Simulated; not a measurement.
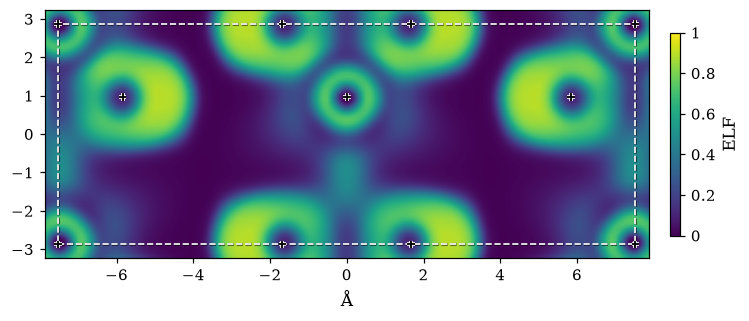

The ELF on a plane through atoms (crosses mark nuclei in the plane).

Computed with DFT PBE, scalar-relativistic, plane waves, PAW.

Candidates:
A. TiSi (slab), a = 3.63 Å, b = 7.63 Å, c = 27.67 Å, α = 90.00°, β = 90.00°, γ = 90.00°. Computed without spin polarisation.
B. InAs (slab), a = 4.36 Å, b = 4.36 Å, c = 24.88 Å, α = 90.00°, β = 90.00°, γ = 120.00°. 
C. WSe2, a = 3.32 Å, b = 3.32 Å, c = 15.04 Å, α = 90.00°, β = 90.00°, γ = 120.00°. Space group P6₃/mmc; a structure from a database of computed crystals, not necessarily the ambient phase.

Question: Which system is this?

Answer: Candidate C: WSe2 on the (110) plane of the conventional cell, which holds W and Se. W–Se (2.55 Å): the ELF is about 0.55 at the midpoint.

Run times: 3 timed runs behind this (inputs of 2 to 24 atoms) needed 2.2 s to 15 min of wall time each, on 2 to 4 threads of various AMD EPYC and Arm Neoverse processors. The hosts were shared, and the program was a development build.
